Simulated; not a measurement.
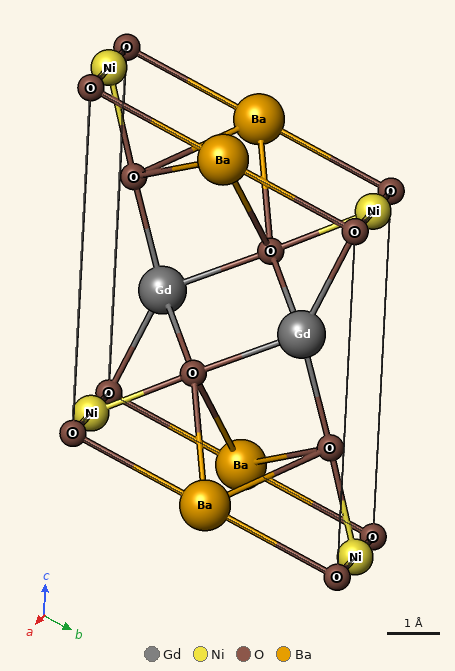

Ball-and-stick representation of a periodic structure, projected slightly off an axis. The wireframe shows the cell (the run's own, in a reduced setting).

```
CELL_PARAMETERS angstrom
3.77924 0.00000 0.00000
0.00000 5.82653 0.00000
-1.88962 -2.91326 5.73692
ATOMIC_POSITIONS crystal
Gd 0.20280 0.20280 0.40560
Gd 0.79720 0.79720 0.59440
Ni 0.50000 0.00000 0.00000
O 0.64690 0.38760 0.29380
O 0.64690 0.90620 0.29380
O 0.35310 0.61240 0.70620
O 0.35310 0.09380 0.70620
O 0.00000 0.00000 0.00000
Ba 0.00000 0.50000 0.00000
```

Computational set-up: DFT, PAW plane waves, PBE+U, an energy cutoff of 420 eV, k-points about 0.33 Å⁻¹ apart, Fermi-Dirac smearing of 0.1 eV, U_eff = 4.99 eV on Gd f, U_eff = 2.92 eV on Ni d, collinear spins.

Question: Give the magnetic order and the moments.

Answer: In the lowest state found: ferromagnetic (within this cell). Site moments: 2 Gd +6.9 μB and 1 Ni +1.6 μB. The net spin moment of the whole cell is 16.0 μB, including what lies between the atoms and on sites without an arrow.

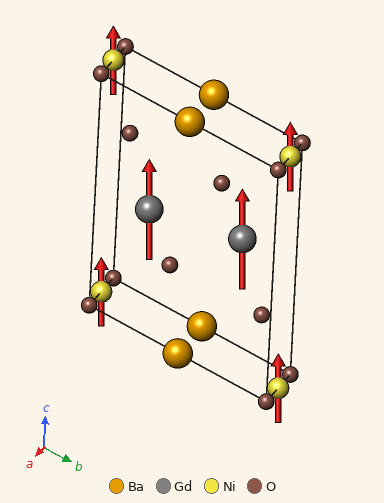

Arrows are the site magnetic moments above 0.25 μB (those induced on non-metal atoms are left out); longer means larger, and red and blue are up and down (without spin-orbit coupling the axis itself is arbitrary).

Provenance: a measured structure from the Crystallography Open Database, scaled to 99.4 % of the listed volume; not relaxed. An electronic-structure calculation with the program was run on it.

The run behind this (9 atoms in its input) needed 3.2 min (wall time) on 2 threads of Intel Xeon Platinum 8488C (Sapphire Rapids). Command: `dft run input.yaml --threads 2 --pin off --max-ram 5120MiB --backend cpu --events-out ev --progress --plain --runs-dir out`. The host was shared, and the program was a development build.
